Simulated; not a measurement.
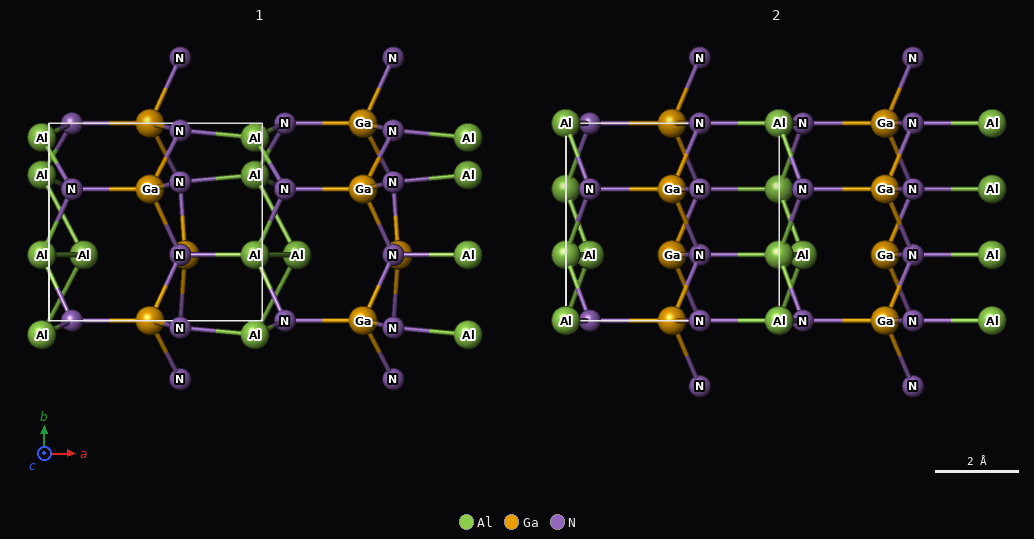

Two geometries of a defect cell of composition Al₄Ga₃N₅, drawn at one scale. One is the start of a relaxation, the other its converged end. A ball-and-stick model of the cell of the calculation, repeated 2 × 1 × 1 with one cell outlined, seen along the c axis.

These are results of an electronic-structure code, DFT PBE, scalar-relativistic, plane waves, PAW, not measurements. Settings: plane-wave cutoff 420 eV; k-point mesh 2 × 2 × 2; occupations gaussian; smearing width 0.01 eV; no spin polarisation; atoms relaxed in a fixed cell; force threshold 0.025 eV/Å; at most 45 steps.

Which one is relaxed?

Answer. Structure 1 is the relaxed one. Case: Al on a N site (c), charge +0, atoms relaxed at the host's cell. Over 5 accepted moves (6 points after the start) the energy falls by 7.325 eV per cell of the calculation. The largest force component goes from 9.7 to 0.018 eV/Å. The line search rejected the trial step at point 5 of the run, counted from 0. The atom that moves furthest is a Ga atom (0.73 Å along +a). Largest moves by element: Ga 0.73 Å, Al 0.43 Å, N 0.21 Å. The lattice vectors keep their values. Near-neighbour distances that change, for instance: Al–Al 1.920 → 2.444 Å, Al–Ga 1.983 → 2.444 Å, Ga–N 1.983 → 1.881 Å, Al–N 1.920 → 1.822 Å. Among the angles between lasting bonds that change: Al–N–Ga 110.2° → 92.9°, Al–Al–N 111.4° → 95.5°, N–Ga–N 108.8° → 119.7°.

Limits of the set-up: the k-point mesh is coarse for a cell with partly filled bands; the periodic images lie only 5.1 Å apart, so the values are limited by the cell's size.

Time and hardware: the PBE relaxation behind this (12 atoms in its input) needed 13 s (wall time) on 4 threads of Intel Xeon at 2.5 GHz (Skylake/Cascade Lake), with a peak memory of 0.47 GiB. The command was `dft run input.yaml --threads 4 --pin off --max-ram 10240MiB --backend cpu --events-out ev --progress --plain --runs-dir out`. The machine was shared, and the program was a development build.
